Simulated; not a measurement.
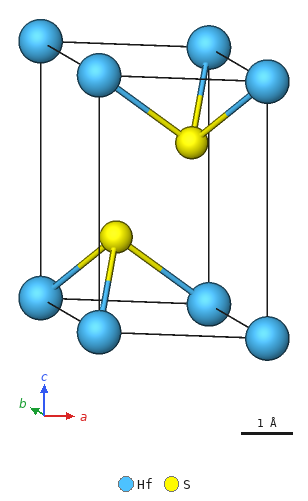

Normal modes of solid HfS$_{2}$ relaxed at 18 GPa, space group P-3m1 (No. 164), at the zone centre. A ball-and-stick model of the cell of the calculation, seen slightly off an axis.

Level of theory: DFT PBEsol, scalar-relativistic, plane waves, PAW. Set-up: plane-wave cutoff 420 eV; k-point mesh 12 × 12 × 8; occupations fermi dirac; smearing width 0.15 eV; target pressure 18 GPa; no spin polarisation.

The frequencies depend somewhat on the k-mesh and the smearing.

### Give the spectrum at this point.

The calculation's cell holds 3 atoms, so there are 6 optical modes, in 4 levels. The optical modes span E_u + E_g + A₂u + A₁g. No level is unstable.

```csv
level,symmetry,frequency (cm⁻¹),activity
1,E_u,199,infrared-active
2,E_g,280,Raman-active
3,A₂u,359,infrared-active
4,A₁g,402,Raman-active
```

In this calculation the crystal has no gap, so free carriers would screen its infrared response.

The modes drawn as arrows (one member of each degenerate set):

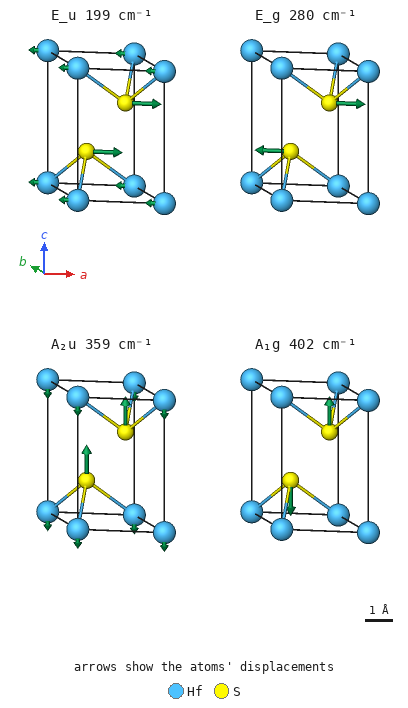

Cost: the PBEsol phonon run behind this took 3.3 min (wall time) on one thread of Arm Neoverse V1, with a peak memory of 1.3 GiB. Launch command: `dft run input.yaml --threads 1 --pin off --max-ram 3072MiB --backend cpu --events-out ev --progress --plain --runs-dir out`. The host was shared, and the program was a development build.
